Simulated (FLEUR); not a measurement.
# Energy of CuPd along an even scaling of the cell

System: CuPd (Pm-3m, 2 atoms in the cell).
Method: Kohn-Sham DFT of a periodic cell, LDA, all-electron, no spin polarisation (FLEUR MaX-R8.1 (later development tree)).

The 5 runs differ only in the geometry, by an even scaling of the cell at fixed fractional positions. The structure derives from an entry of the Crystallography Open Database.

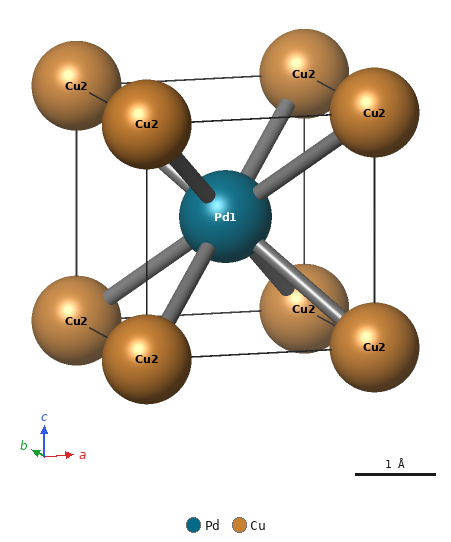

Figure 1. The structure of run 3 (ball-and-stick view of the cell of the calculation, seen slightly off an axis; atoms are numbered from 1 in the order of the input). An atom can appear more than once, as a periodic image.

### Input of run 3
```
<?xml version="1.0" encoding="UTF-8" standalone="no"?>
<fleurInput fleurInputVersion="0.39">
   <comment>
      CuPd                                                                                                
   </comment>
   <calculationSetup>
      <cutoffs Kmax="4.85" Gmax="15.0" GmaxXC="15.0" numbands="0"/>
      <scfLoop itmax="60" minDistance="0.00001" maxIterBroyd="15" imix="Anderson" alpha="0.05" precondParam="0.0" spinf="2.0" sdNocoIR="T"/>
      <coreElectrons ctail="T" frcor="F" kcrel="0" coretail_lmax="0"/>
      <xcFunctional name="vwn" relativisticCorrections="F"/>
      <magnetism jspins="1"/>
      <soc l_soc="F" theta="0.0" phi="0.0" spav="F"/>
      <expertModes spex="0" secvar="F"/>
      <geometryOptimization l_f="F" forcealpha="1.0" forcemix="BFGS" epsdisp="0.00001" epsforce="0.00001"/>
      <ldaU l_linMix="F" mixParam="0.05" spinf="1.0"/>
   </calculationSetup>
   <cell>
      <bzIntegration valenceElectrons="37.0" mode="hist" fermiSmearingEnergy="0.00183747">
         <kPointListSelection listName="default-1"/>
         <!-- k-points included here -->
         <xi:include xmlns:xi="http://www.w3.org/2001/XInclude" href="kpts.xml"> </xi:include>
      </bzIntegration>
      <!-- symmetry operations included here -->
      <xi:include xmlns:xi="http://www.w3.org/2001/XInclude" href="sym.xml"> </xi:include>
      <bulkLattice scale="1.0000000000">
         <bravaisMatrix>
            <row-1>    5.6465016603047999     0.0000000000000000     0.0000000000000000</row-1>
            <row-2>    0.0000000000000000     5.6465016603047999     0.0000000000000000</row-2>
            <row-3>    0.0000000000000000     0.0000000000000000     5.6465016603047999</row-3>
         </bravaisMatrix>
      </bulkLattice>
   </cell>
   <atomSpecies>
      <species name="Palladium (Pd)" element="Pd" atomicNumber="46">
         <mtSphere radius="2.37" gridPoints="811" logIncrement="0.016"/>
         <atomicCutoffs lmax="10" lnonsphr="10"/>
         <electronConfig flipSpins="F">
            <coreConfig>(1s1/2) (2s1/2) (2p1/2) (2p3/2) (3s1/2) (3p1/2) (3p3/2) (3d3/2) (3d5/2)</coreConfig>
            <valenceConfig>(4s1/2) (4p1/2) (4p3/2) (5s1/2) (4d3/2) (4d5/2)</valenceConfig>
            <stateOccupation state="(5s1/2)" spinUp="0.500000" spinDown="0.500000"/>
            <stateOccupation state="(4d3/2)" spinUp="1.800000" spinDown="1.800000"/>
            <stateOccupation state="(4d5/2)" spinUp="2.700000" spinDown="2.700000"/>
         </electronConfig>
         <energyParameters s="5" p="5" d="4" f="4"/>
         <lo type="SCLO" l="0" n="4" eDeriv="0"/>
         <lo type="SCLO" l="1" n="4" eDeriv="0"/>
         <lo type="SCLO" l="1" n="4" eDeriv="1"/>
         <lo type="SCLO" l="2" n="4" eDeriv="2"/>
         <lo type="SCLO" l="3" n="4" eDeriv="2"/>
      </species>
      <species name="Copper (Cu)" element="Cu" atomicNumber="29">
         <mtSphere radius="2.02" gridPoints="687" logIncrement="0.018"/>
         <atomicCutoffs lmax="8" lnonsphr="8"/>
         <electronConfig flipSpins="F">
            <coreConfig>(1s1/2) (2s1/2) (2p1/2) (2p3/2)</coreConfig>
            <valenceConfig>(3s1/2) (3p1/2) (3p3/2) (4s1/2) (3d3/2) (3d5/2)</valenceConfig>
            <stateOccupation state="(4s1/2)" spinUp="0.500000" spinDown="0.500000"/>
         </electronConfig>
         <energyParameters s="4" p="4" d="3" f="4"/>
         <lo type="SCLO" l="0" n="3" eDeriv="0"/>
         <lo type="SCLO" l="1" n="3" eDeriv="0"/>
         <lo type="SCLO" l="1" n="3" eDeriv="1"/>
         <lo type="SCLO" l="2" n="3" eDeriv="2"/>
         <lo type="SCLO" l="3" n="4" eDeriv="2"/>
      </species>
   </atomSpecies>
   <atomGroups>
      <atomGroup species="Palladium (Pd)">
         <relPos label="                   1">1.000/2.000 1.000/2.000 1.000/2.000</relPos>
         <force calculate="T" relaxXYZ="TTT"/>
      </atomGroup>
      <atomGroup species="Copper (Cu)">
         <relPos label="                   2">.0000000000 .0000000000 .0000000000</relPos>
         <force calculate="T" relaxXYZ="TTT"/>
      </atomGroup>
   </atomGroups>
   <output dos="F" band="F" slice="F">
      <checks vchk="F" cdinf="F"/>
      <bandDOS minEnergy="-.5*Htr" maxEnergy="0.5*Htr" sigma="0.015" storeEVData="T"/>
      <vacuumDOS vacdos="F" integ="F" star="F" nstars="0" locx1="0.0" locy1="0.0" locx2="0.0" locy2="0.0" nstm="0" tworkf="0.0"/>
      <unfoldingBand unfoldBand="F" supercellX="1" supercellY="1" supercellZ="1"/>
      <plotting iplot="0" polar="F">
         <plot TwoD="T" vec1="  1.0  0.0  0.0" vec2="  0.0  1.0  0.0" vec3="  0.0  0.0  1.0" zero="  0.0  0.0  0.0" file="plot"/>
      </plotting>
      <chargeDensitySlicing numkpt="0" minEigenval="0.0" maxEigenval="0.0" nnne="0" pallst="F"/>
      <specialOutput eonly="F"/>
      <moessbauerParams electricFieldGradient="T" isomerShift="T" coreHyperfine="T" valenceHyperfine="T"/>
      <magneticCircularDichroism mcd="F" energyLo="-10.0" energyUp="0.0"/>
   </output>
  <!-- We include the file relax.xml here to enable relaxations (see documentation) -->
  <xi:include xmlns:xi="http://www.w3.org/2001/XInclude" href="relax.xml"> <xi:fallback/> </xi:include>
</fleurInput>
```

Command:
```bash
inpgen -f crystal.txt -profile fastHighL; fleur_MPI
```

Lattice vectors (Å) and fractional positions of run 3:
```
   2.988000    0.000000    0.000000
   0.000000    2.988000    0.000000
   0.000000    0.000000    2.988000
Pd  0.500000  0.500000  0.500000
Cu  0.000000  0.000000  0.000000
```

Run 2 has the same physical settings and fractional positions; its lattice vectors (Å) are:
```
   2.947617    0.000000    0.000000
   0.000000    2.947617    0.000000
   0.000000    0.000000    2.947617
```

### Results, with one run withheld

| run | volume per atom (Å³) | free energy per atom, from the lowest run given (meV) |
| --- | --- | --- |
| 1 | 12.538 | 0.00 |
| 2 | 12.805 | ? |
| 3 | 13.339 | 27.05 |
| 4 | 13.872 | 71.39 |
| 5 | 14.139 | 99.54 |

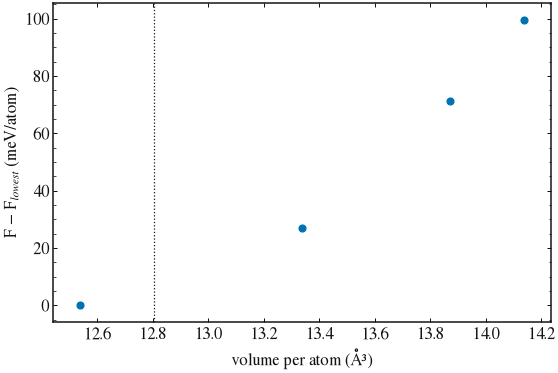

Figure 2. Free energy per atom of the runs given; the dotted line marks run 2.

Fit the runs given and predict run 2.

A quadratic polynomial in V^(−2/3) (the Birch–Murnaghan form), fitted to the 4 runs given, misses them by at most 0.16 meV per atom. With x = V^(−2/3) − 0.17683 Å⁻², it reads F = 34.676 − 8301.7 x + 4.9658e+05 x² (meV per atom). At run 2 it gives 3.05 meV per atom, and the run itself gives 2.75. The fit has its minimum at 12.548 Å³ per atom, where V d²F/dV² gives 193 GPa: the bulk modulus at this level, since symmetry fixes the shape and the positions.

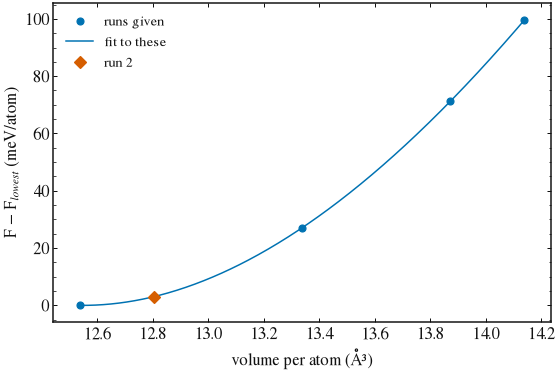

Figure 3. The fit and the withheld run.

### Output (run 2)
```
Welcome to FLEUR        (www.flapw.de)
      MaX-Release 8.1          (www.max-centre.eu)

 ========== k-point set info ==========
 Selected k-point list: default-1
 k-point list type: mesh
 9 x 9 x 9
 Number of k points: 35

 ------------Calculation Setup---------------------------
 Number of MPI-tasks      :            1
 Number of PE/node        :            1
 Number of OMP-threads    :            1
 Most efficient MPI parallelization for:
           1           5           7          35
 Additional eigenvalue parallelization possible
 Number of basis functions:          411
 Approximate size of matrices (H+S) per k-point:         0.003 GB
 --------------------------------------------------------

 Iteration:     1   Distance:      34.99292264 me/bohr^3

 Iteration:     2   Distance:      21.83686021 me/bohr^3

 Iteration:     3   Distance:      10.12350773 me/bohr^3

 Iteration:     4   Distance:       7.95485817 me/bohr^3

 Iteration:     5   Distance:       4.45094314 me/bohr^3

 Iteration:     6   Distance:       3.14087688 me/bohr^3

 Iteration:     7   Distance:       1.39674605 me/bohr^3

 Iteration:     8   Distance:       1.43614444 me/bohr^3

 Iteration:     9   Distance:       0.22170087 me/bohr^3

 Iteration:    10   Distance:       0.20861952 me/bohr^3

 Iteration:    11   Distance:       0.09081464 me/bohr^3

 Iteration:    12   Distance:       0.05701803 me/bohr^3

 Iteration:    13   Distance:       0.00794304 me/bohr^3

 Iteration:    14   Distance:       0.00275474 me/bohr^3

 Iteration:    15   Distance:       0.00033272 me/bohr^3

 Iteration:    16   Distance:       0.00022337 me/bohr^3

 Iteration:    17   Distance:       0.00014713 me/bohr^3

 Iteration:    18   Distance:       0.00006428 me/bohr^3

 Iteration:    19   Distance:       0.00001883 me/bohr^3

 Iteration:    20   Distance:       0.00000154 me/bohr^3

 ********************************************************************
 Run finished successfully
 Stop message:
   all done
 ********************************************************************
```

Run times: 5 timed runs behind this (LDA equation of state; inputs of 2 atoms) took 41 to 48 s of wall time each (median 44 s), on one thread of AMD EPYC 7R43 (Zen 3). The hosts were shared with other jobs, which can slow a run.
